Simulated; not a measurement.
# ZnNi: other elements on the same sites, part 2 of 4

Aim: put other elements on the sites of ZnNi (Zn → Mn; Ni → Cu), relax each crystal within the symmetry of the start, and see how size, gap and stability follow.

DFT r2SCAN, scalar-relativistic, plane waves, PAW. Earlier steps stand in the parts before.

### 4 A loose first relaxation (MnNi)

Input file input.yaml:

```yaml
crystal:
  lattice:
    - [2.9800103936, 0.0, 0.0]
    - [0.0, 2.9800103936, 0.0]
    - [0.0, 0.0, 2.9800103936]
  atoms:
    - { symbol: Mn, position: [0.5, 0.5, 0.5], spin: 4.25 }
    - { symbol: Ni, position: [0.0, 0.0, 0.0], spin: 1.11 }
basis:
  ecutwfc: 500
kpoints:
  mp_grid: { grid: [6, 6, 6] }
hamiltonian:
  xc: r2scan
scf:
  occupations: { method: gaussian, width: 0.1 }
output:
  forces: true
  stress: true
  eigenvalues: true
  populations: true
magnetization:
  spin_polarized: true
relax:
  adjacent_minimum: "off"
  f_tol: 0.05
  max_steps: 60
  cell: { stress_tol: 0.5 }
```

On the command line:

```bash
$ dft run input.yaml --threads 1 --pin off --max-ram 2560MiB --backend cpu --events-out ev --progress --plain --runs-dir out
```

Output:

```text
Warning: RAYON_NUM_THREADS=1 ignored (pool sized by the plan → 1); use --threads N
Engine: dft, x86_64-unknown-linux-gnu
Pseudopotentials: kind: paw
Pseudopotential: Mn, paw, valence charge 15, recommended cutoff 500 eV (meta_gga), Mn.paw
Pseudopotential: Ni, paw, valence charge 18, recommended cutoff 500 eV (meta_gga), Ni.paw
Functional definition: r2SCAN
  parameter k0 = 0.174
  parameter k1 = 0.065
  parameter a1 = 4.9479
  exchange = r2scan_x(k0 = k0, k1 = k1, a1 = a1)
  correlation = r2scan_c
Crystal: 2 atoms, lattice volume = 26.464 Å³
Basis set: ecut = 500 eV, 691 PW (Γ), exchange–correlation on 96×96×96 points (64 copies of the dense FFT grid, shifted against one another)
Bands: 24, of which v1, the nominal top of the filled ones, is band 17 counted from 1 (16 counted from 0)
Symmetry: 48 space group operations
Space group: Pm-3m (ITA 221), of the structure as read, at distance tolerance 3.0e-5 Å
Magnetic group: BNS 221.92 (UNI 1594), of the structure as read, at distance tolerance 3.0e-5 Å
k-points: 20 of 216
Non-local potential: Mn, projectors of the file, l = 0: 3, l = 1: 2, l = 2: 3, l = 3: 1
Non-local potential: Ni, projectors of the file, l = 0: 3, l = 1: 2, l = 2: 3, l = 3: 1
PAW form: soft (Blöchl's): semilocal exchange-correlation on the pseudo side does not see the compensation charge
PAW frozen core: Mn, regenerated for the run's functional (the file was generated under x = pbe(κ = 0.804, μ = 0.2195149727645171), c = pbe(β = 0.06672455060314922))
PAW frozen core: Ni, regenerated for the run's functional (the file was generated under x = pbe(κ = 0.804, μ = 0.2195149727645171), c = pbe(β = 0.06672455060314922))
PAW one-centre angular grid: Mn, 590 points (default); XC on 160 Gauss nodes
PAW one-centre angular grid: Ni, 590 points (default); XC on 160 Gauss nodes
Initial density: superposition of atomic densities (chi_scale 0.1, normalization cell)
Starting moments: Σ|m| = 5.36 μB on 2 of 2 sites
Initial wavefunctions: pseudopotential atomic-orbital guess
Functional: x = r2scan, c = r2scan; τ floored in thin density (d = 2e-4 eV/Å³)
iter 1 solved again at ethr=1.14e-3 eV; its pass at ethr=3.10e-3 eV (dr2=3.77e-1 eV) is discarded
SCF iter   1: F=—  HF=-9748.499353 eV  |F-HF|=—  |Δ(HF+E_count)|=         —  Δρ=3.69e-2 (↑2.76e-2 ↓3.69e-2)  dr2=4.37e-1  dr2_τ=7.46e-3  dr2_m=1.32e-1  M=4.855 μB ∫|m|=4.977 μB  β_m=1.00  ethr=1.14e-3  ⟨swp⟩=3.2  Hψ=5496  notcnv=0
Mixer restart at iter 1: flushing history
preconditioner: auto → none  [insulator: Δε(μ)=0.167 eV  Ē_g=10.034 eV  σ=0.100 eV  W_gap=0.73  n_scr=6 (ndim 8)  ℏωp=29.8 eV  f_vac=0.000  D(μ)=0.52/eV (n_scr^D=0)  ε∞_Penn≈9.8]
SCF iter   2: F=—  HF=-9748.850268 eV  |F-HF|=—  |Δ(HF+E_count)|=   3.51e-1  Δρ=2.49e-2 (↑2.49e-2 ↓1.83e-2)  dr2=7.39e-2  dr2_τ=9.02e-4  dr2_m=5.79e-2  M=4.861 μB ∫|m|=5.151 μB  β_m=1.00  ethr=1.14e-3  ⟨swp⟩=3.6  Hψ=2300  notcnv=0  defer=16  κ⁻¹=1.0e0(r=1)
SCF iter   3: F=—  HF=-9749.277649 eV  |F-HF|=—  |Δ(HF+E_count)|=         —  Δρ=4.74e-2 (↑1.81e-2 ↓4.74e-2)  dr2=2.33e-1  dr2_τ=1.50e-3  dr2_m=1.96e-1  M=5.000 μB ∫|m|=5.336 μB  β_m=1.00  ethr=2.24e-4  ⟨swp⟩=2.4  Hψ=1954  notcnv=0  defer=71
Mixer restart at iter 3: flushing history
SCF iter   4: F=—  HF=-9750.625316 eV  |F-HF|=—  |Δ(HF+E_count)|=    1.35e0  Δρ=1.29e-1 (↑6.33e-2 ↓1.29e-1)  dr2=5.42e0  dr2_τ=7.34e-3  dr2_m=5.26e-1  M=4.820 μB ∫|m|=5.169 μB  β_m=1.00  ethr=1.52e-4  ⟨swp⟩=3.8  Hψ=2452  notcnv=0  defer=70
SCF iter   5: F=—  HF=-9749.859982 eV  |F-HF|=—  |Δ(HF+E_count)|=   7.65e-1  Δρ=8.05e-2 (↑1.51e-2 ↓8.05e-2)  dr2=1.58e0  dr2_τ=1.32e-2  dr2_m=2.95e-1  M=4.985 μB ∫|m|=5.349 μB  β_m=1.00  ethr=1.52e-4  ⟨swp⟩=3.8  Hψ=3046  notcnv=0  defer=71  κ⁻¹=1.0e0(r=1)
SCF iter   6: F=—  HF=-9749.774420 eV  |F-HF|=—  |Δ(HF+E_count)|=   8.56e-2  Δρ=1.38e-2 (↑8.12e-3 ↓1.38e-2)  dr2=6.60e-2  dr2_τ=6.73e-4  dr2_m=1.13e-2  M=4.861 μB ∫|m|=5.216 μB  β_m=1.00  ethr=1.52e-4  ⟨swp⟩=3.0  Hψ=2337  notcnv=0  defer=71  κ⁻¹=1.5e-2(r=2)
SCF iter   7: F=—  HF=-9749.810232 eV  |F-HF|=—  |Δ(HF+E_count)|=   3.58e-2  Δρ=7.25e-3 (↑2.93e-3 ↓7.25e-3)  dr2=1.80e-2  dr2_τ=5.98e-5  dr2_m=1.86e-3  M=4.861 μB ∫|m|=5.218 μB  β_m=1.00  ethr=1.52e-4  ⟨swp⟩=2.1  Hψ=1402  notcnv=0  defer=71  κ⁻¹=7.9e-4(r=3)
SCF iter   8: F=—  HF=-9749.831013 eV  |F-HF|=—  |Δ(HF+E_count)|=   2.08e-2  Δρ=5.28e-3 (↑2.14e-3 ↓5.28e-3)  dr2=9.29e-3  dr2_τ=3.25e-5  dr2_m=1.03e-3  M=4.861 μB ∫|m|=5.213 μB  β_m=1.00  ethr=5.45e-5  ⟨swp⟩=1.1  Hψ=963  notcnv=0  defer=71  κ⁻¹=1.3e-5(r=4)
SCF iter   9: F=—  HF=-9749.854318 eV  |F-HF|=—  |Δ(HF+E_count)|=   2.33e-2  Δρ=9.82e-4 (↑5.30e-4 ↓9.82e-4)  dr2=1.35e-4  dr2_τ=1.22e-6  dr2_m=8.27e-5  M=4.861 μB ∫|m|=5.201 μB  β_m=1.00  ethr=2.82e-5  ⟨swp⟩=2.0  Hψ=1769  notcnv=0  defer=71  κ⁻¹=2.4e-6(r=5)
SCF iter  10: F=—  HF=-9749.855432 eV  |F-HF|=—  |Δ(HF+E_count)|=   1.11e-3  Δρ=4.43e-4 (↑3.51e-4 ↓4.43e-4)  dr2=3.77e-5  dr2_τ=3.77e-7  dr2_m=1.70e-5  M=4.861 μB ∫|m|=5.198 μB  β_m=1.00  ethr=4.10e-7  ⟨swp⟩=2.0  Hψ=1759  notcnv=0  defer=71  κ⁻¹=3.3e-7(r=6)
SCF iter  11: F=—  HF=-9749.855989 eV  |F-HF|=—  |Δ(HF+E_count)|=   5.57e-4  Δρ=2.36e-4 (↑1.48e-4 ↓2.36e-4)  dr2=1.41e-5  dr2_τ=1.15e-7  dr2_m=3.78e-6  M=4.861 μB ∫|m|=5.195 μB  β_m=1.00  ethr=1.14e-7  ⟨swp⟩=2.0  Hψ=1621  notcnv=0  defer=71  κ⁻¹=4.7e-8(r=7)
SCF iter  12: F=—  HF=-9749.856179 eV  |F-HF|=—  |Δ(HF+E_count)|=   1.90e-4  Δρ=3.61e-5 (↑2.70e-5 ↓3.61e-5)  dr2=9.30e-7  dr2_τ=7.36e-9  dr2_m=7.03e-8  M=4.861 μB ∫|m|=5.193 μB  β_m=1.00  ethr=4.28e-8  ⟨swp⟩=2.0  Hψ=1624  notcnv=0  defer=71  κ⁻¹=8.3e-9(r=8)
SCF iter  13: F=—  HF=-9749.856183 eV  |F-HF|=—  |Δ(HF+E_count)|=   3.66e-6  Δρ=2.33e-5 (↑2.02e-5 ↓2.33e-5)  dr2=4.04e-7  dr2_τ=2.61e-9  dr2_m=3.03e-9  M=4.861 μB ∫|m|=5.193 μB  β_m=1.00  ethr=2.82e-9  ⟨swp⟩=2.3  Hψ=1613  notcnv=0  defer=71  κ⁻¹=1.9e-8(r=8)
SCF iter  14: F=—  HF=-9749.856184 eV  |F-HF|=—  |Δ(HF+E_count)|=   1.18e-6  Δρ=7.43e-6 (↑5.42e-6 ↓7.43e-6)  dr2=2.21e-8  dr2_τ=5.60e-10  dr2_m=1.91e-9  M=4.861 μB ∫|m|=5.193 μB  β_m=1.00  ethr=1.22e-9  ⟨swp⟩=2.5  Hψ=1482  notcnv=0  defer=71  κ⁻¹=1.8e-7(r=8)
SCF iter  15: F=—  HF=-9749.856184 eV  |F-HF|=—  |Δ(HF+E_count)|=   3.69e-7  Δρ=4.93e-6 (↑2.01e-6 ↓4.93e-6)  dr2=4.40e-9  dr2_τ=7.41e-11  dr2_m=1.22e-9  M=4.861 μB ∫|m|=5.193 μB  β_m=1.00  ethr=6.71e-11  ⟨swp⟩=2.0  Hψ=1627  notcnv=0  defer=71  κ⁻¹=7.2e-8(r=8)
SCF iter  16: F=-9749.856184 eV  HF=-9749.856184 eV  |F-HF|=7.08e-9  |Δ(HF+E_count)|=   4.73e-8  Δρ=3.09e-6 (↑1.63e-6 ↓3.09e-6)  dr2=3.71e-9  dr2_τ=1.68e-11  dr2_m=1.48e-10  M=4.861 μB ∫|m|=5.193 μB  ethr=1.33e-11  ⟨swp⟩=6.5  Hψ=3991  notcnv=0
SCF 1 converged in 16 iterations: F = -9749.856184 eV  dr2 = 3.71e-9
relax step   1: F+E_penalty+E_count = -9749.85618436 eV  Δ(F+E_penalty+E_count) = +0.000e0 eV  max|allowed force component| = 3.455e-29 eV/Å  Δτ_max = 0.0000 Å  P = -8.249 GPa  Ω = 26.464 Å³  (16 SCF iters, dr2 threshold 1.00e-7 eV, accepted)
[... 22 lines left out ...]
relax step   2: F+E_penalty+E_count = -9749.89602770 eV  Δ(F+E_penalty+E_count) = -3.984e-2 eV  max|allowed force component| = 7.087e-29 eV/Å  Δτ_max = 0.0000 Å  P = -1.731 GPa  Ω = 25.255 Å³  energy of the carried Pulay correction = +1.169e-3 eV  (13 SCF iters, dr2 threshold 2.00e-7 eV, accepted)
[... 17 lines left out ...]
relax step   3: F+E_penalty+E_count = -9749.89785532 eV  Δ(F+E_penalty+E_count) = -1.828e-3 eV  max|allowed force component| = 1.282e-29 eV/Å  Δτ_max = 0.0000 Å  P = +0.129 GPa  Ω = 24.952 Å³  energy of the carried Pulay correction = +1.470e-3 eV  (13 SCF iters, dr2 threshold 2.00e-7 eV, accepted)
[... 18 lines left out ...]
relax step   4: F+E_penalty+E_count = -9749.89663869 eV  Δ(F+E_penalty+E_count) = +1.217e-3 eV  max|allowed force component| = 1.588e-29 eV/Å  Δτ_max = 0.0000 Å  P = +0.070 GPa  Ω = 24.952 Å³  stress off target by 7.04e-2 GPa  SCF on the basis re-selected at this cell (its energy is not comparable with the rows above)  (14 SCF iters)
basis re-selected at this cell: Δ(F+E_penalty+E_count) = +1.217e-3 eV, ΔP = -0.058 GPa vs the last step (what re-selecting the basis moved, of the pressure what is left beyond the Pulay correction that the steps carried, after the strain that the cell walked since its last selection, with what the two solves' SCF thresholds leave and, on support functions, any second-order correction that the steps lacked; it is no measure of the basis error at this ecutwfc). This SCF's stress stands 7.04e-2 GPa from its target on what of the cell is left free (relax.cell.stress_tol is 5.00e-1 GPa) and its largest allowed force component is 1.59e-29 eV/Å (relax.f_tol is 5.00e-2 eV/Å): within both
SCF converged after 14 iterations
Stability not checked: this state was not tested for a lower state beside it, because the mixer in use, unlike msr1, does not test its closes by its own steps (another_mixer; see scf.mixing.algorithm and scf.lower_state_search)
Magnetization: 4.8479 μB (18.9239 up, 14.0761 down)
Absolute magnetization: 5.1381 μB (∫|ρ↑−ρ↓|, with the PAW one-centre terms)
Spin contamination: 0.1368 ħ² per cell (⟨S²⟩ above its minimum at these occupations)
Per-site moments (μB) at R_I (Å): [(3.7972205377733435, 1.0438937657248792), (1.0317471504362536, 1.0438937657248792)]
Free energy (F): -9749.896639 eV
Harris-Foulkes:  -9749.896639 eV  (|F-HF|=7.99e-10)
Internal energy: -9749.894178 eV  (E = F + TS)
E sigma→0 (E₀):  -9749.895408 eV
Entropy (-TS):   -0.002461 eV (-1.231 meV/atom)
Fermi energy:    16.797660 eV
--- Per-component energies (eV) ---
  E_band       = -573.598863
  E_kinetic    = 581.917470
  E_local      = -5431.116452  (includes V_loc(G=0)·N_el)
  E_nonlocal   = 887.733593
  E_hartree    = 2261.476367
  E_xc         = -187.453110
  E_vxc        = -277.002857  (∫ρ·V_xc dr)
  E_paw        = -2956.963665  (= ΣΔE_a)
  E_vpaw       = -877.811722  (= ΣTr[D̂ρ^β])
  E_aug_tail   = 0.000227  (compensation charges beyond the density's cutoff)
  E_vtau       = 19.729715  (kinetic-family band-sum trace: ∫τ·v_τ [+ j·A + Jᵃ·Aᵃ] dr)
  E_ewald      = -4904.905495
  E_core_change = -0.583112  (= ΣΔE_core)
  E_smearing   = -0.002461  (= −TS)
  E_closure    = -0.000000  (closes the sum)
  Σ components = -9749.896639   (vs F -9749.896639, Δ=0.00e0)
--- Forces (eV/Å), atoms counted from 1 ---
  atom   1  Mn     0.00000000    -0.00000000     0.00000000
  atom   2  Ni    -0.00000000     0.00000000    -0.00000000
  max |Σ_I F_I| component: 3.14e-29 eV/Å
--- Stress (GPa, compression-positive) ---
        0.070369      -0.000000      -0.000000
       -0.000000       0.070369      -0.000000
       -0.000000      -0.000000       0.070369
  P = ⅓ Tr σ = 0.0704 GPa (0.704 kbar)
--- Band table (eV; the first three rows and the last of 40) ---
  k-point 0 ↑: bands = ["-91.6579", "-67.9165", "-50.5388", "-50.5388", "-50.5388", "-35.3534", "-35.3534", "-35.3534", "7.5801", "11.2570", "11.2570", "13.4513", "13.4513", "13.4513", "14.3610", "14.3610", "15.5266", "15.5266", "15.5266", "25.2940", "25.2940", "25.2940", "30.8806", "30.8806"]
  k-point 1 ↑: bands = ["-91.6577", "-67.9150", "-50.5430", "-50.5384", "-50.5384", "-35.3722", "-35.3522", "-35.3522", "8.1265", "11.4545", "11.4640", "13.4554", "13.4554", "13.5810", "14.1614", "14.4401", "15.1592", "15.1592", "15.3898", "22.3014", "26.2486", "26.2486", "31.0544", "32.4495"]
  k-point 2 ↑: bands = ["-91.6572", "-67.9121", "-50.5513", "-50.5376", "-50.5376", "-35.4097", "-35.3497", "-35.3497", "9.6179", "11.7756", "12.0317", "13.5371", "13.5371", "13.6071", "13.9307", "14.4384", "14.4384", "14.6544", "15.0261", "18.3252", "28.6993", "28.6993", "31.6165", "33.3097"]
  k-point 19 ↓: bands = ["-89.8394", "-62.4467", "-48.7858", "-48.7858", "-48.7858", "-29.9938", "-29.9938", "-29.9938", "13.5590", "13.5590", "13.5590", "15.3640", "15.3640", "15.3640", "16.7223", "16.7223", "20.6307", "20.6307", "24.7691", "24.7691", "24.7691", "24.8328", "26.0895", "26.0895"]
--- Relaxed structure (3 steps of the walk, 3 accepted, 1 SCFs on fresh bases) ---
  F+E_penalty+E_count = -9749.89663869 eV   max|allowed force component| = 1.588e-29 eV/Å   (the final SCF, on the basis selected at the relaxed cell)
  cell:  # Å, volume = 24.9520 Å³
    - [2.9221447110139693, 5.095689644524561e-34, -3.851859888774472e-34]
    - [7.663596237040875e-34, 2.9221447110139693, 6.419766481290786e-35]
    - [-3.851859888774472e-34, 6.419766481290786e-35, 2.9221447110139693]
  atoms:
    - { symbol: Mn, position: [0.5, 0.5, 0.5] }
    - { symbol: Ni, position: [-1.6493679763016568e-35, 3.450208521896292e-36, 3.3660570943872142e-37] }
--- Löwdin populations: 2 sites ---
  site symbol       q [e]    m [muB]
     0     Mn     14.6424     4.0623
     1     Ni     17.8105     0.9460
  spilling = 0.016581 (of n_electrons = 33.000000)
```

Run time: 13 s. Hardware: 1 thread of Intel Xeon 6975P-C (Granite Rapids), shared host; peak memory 0.43 GiB.

The steps of the relaxation:

| step | E - E(step 1) (eV/cell) | largest force component (eV/Å) | pressure (GPa) | volume (Å³) |
| --- | --- | --- | --- | --- |
| 1 | 0.0000 | 0.0000 | -8.25 | 26.46 |
| 2 | -0.0398 | 0.0000 | -1.73 | 25.25 |
| 3 | -0.0417 | 0.0000 | 0.13 | 24.95 |
| 4 | -0.0405 | 0.0000 | 0.07 | 24.95 |

Step 1 is the start. Step 4 repeats the geometry before it on a plane-wave basis chosen anew for that cell, so its energy need not be comparable with the rows above.

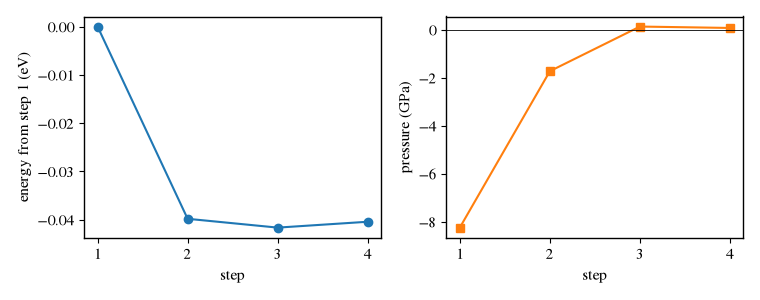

Energy and pressure along the relaxation.

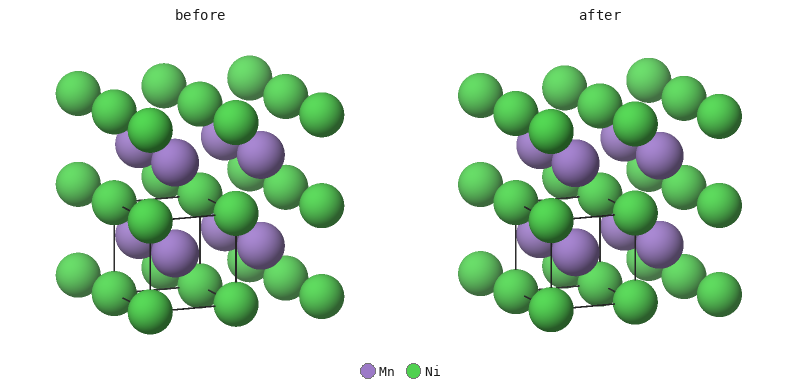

Before and after, at one scale. The change is too small to see at this scale.

|  | before | after | change |
| --- | --- | --- | --- |
| a (Å) | 2.980 | 2.922 | -1.9 % |
| b (Å) | 2.980 | 2.922 | -1.9 % |
| c (Å) | 2.980 | 2.922 | -1.9 % |
| volume (Å³/atom) | 13.23 | 12.48 | -5.7 % |
| shortest distance (Å) | 2.581 | 2.531 | -1.9 % |
| space group (0.01 Å) | Pm-3m | Pm-3m | same |

The run keeps the 48 symmetry operations of the start, so it could not have lowered the symmetry.

Site by site:

```
atom  moment in the atom's sphere (μB)  Löwdin electrons
 Mn1                              3.80             14.64
 Ni2                              1.03             17.81
```

The Löwdin counts miss 0.55 of the 33 electrons, which the atomic orbitals do not span, so they are no charges.

[end of part 2 of 4]
